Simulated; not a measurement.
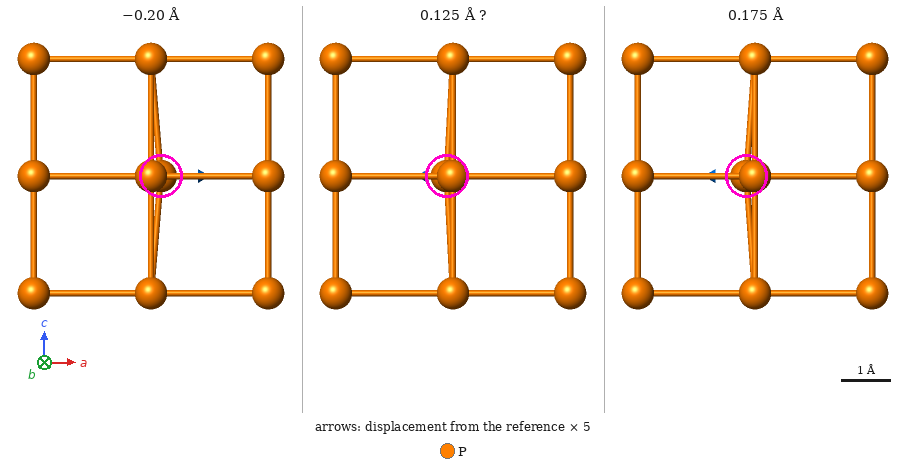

Energy scan for solid P (Pm-3m), in which a P atom (one in each cell of 8 atoms) is moved towards the nearest copy of atom 3 (P) at 2.390 Å, all else fixed. The picture is a ball-and-stick view of the cell of the calculation, seen along the b axis. The ringed atoms are those of the scanned coordinate. Blue arrows: displacements from the reference.

These are results of an electronic-structure code, DFT PBEsol+D3(BJ), scalar-relativistic, plane waves, PAW, not measurements. Settings: plane-wave cutoff 420 eV; k-point mesh 12 × 12 × 12; occupations gaussian; smearing width 0.15 eV; no spin polarisation. Energies (free energies at the smearing named) are counted from the relaxed crystal.

```tsv
displacement (Å)	E − E(ref) (meV/cell)
−0.200	104.1
−0.100	22.7
0.000	0.0
0.050	5.6
0.125	?
0.150	54.0
0.175	76.4
```

Question: One row is withheld. What is its energy?

Answer: A straight line between the two neighbours gives 41.9 meV/cell. A cubic through the four nearest rows (0.000, 0.050, 0.150, 0.175) gives, with Lagrange weights, (−0.0714)(0.0) + (0.2500)(5.6) + (1.2500)(54.0) + (−0.4286)(76.4) = 36.2 meV/cell. The calculation gives 36.4 meV/cell, so the cubic is 0.2 meV/cell too low and the straight line 5.5 meV/cell too high, as the curve bends upwards here.

The whole profile:

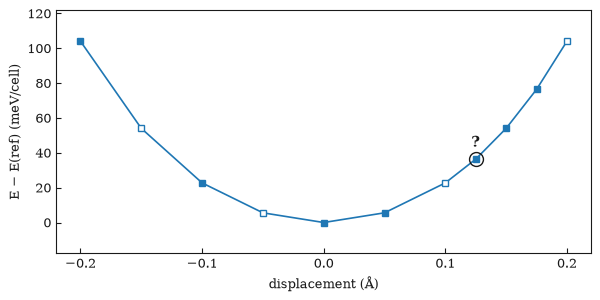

Timing: 7 of the runs behind this (PBEsol+D3(BJ) single point; inputs of 8 atoms) took 25 to 63 s of wall time each (median 47 s), on one thread of Intel Xeon Platinum 8488C (Sapphire Rapids). Launch command: `dft run input.yaml --threads 1 --pin off --max-ram 2560MiB --backend cpu --events-out ev --progress --plain --runs-dir out`. The hosts were shared with other jobs. The program was a development build.
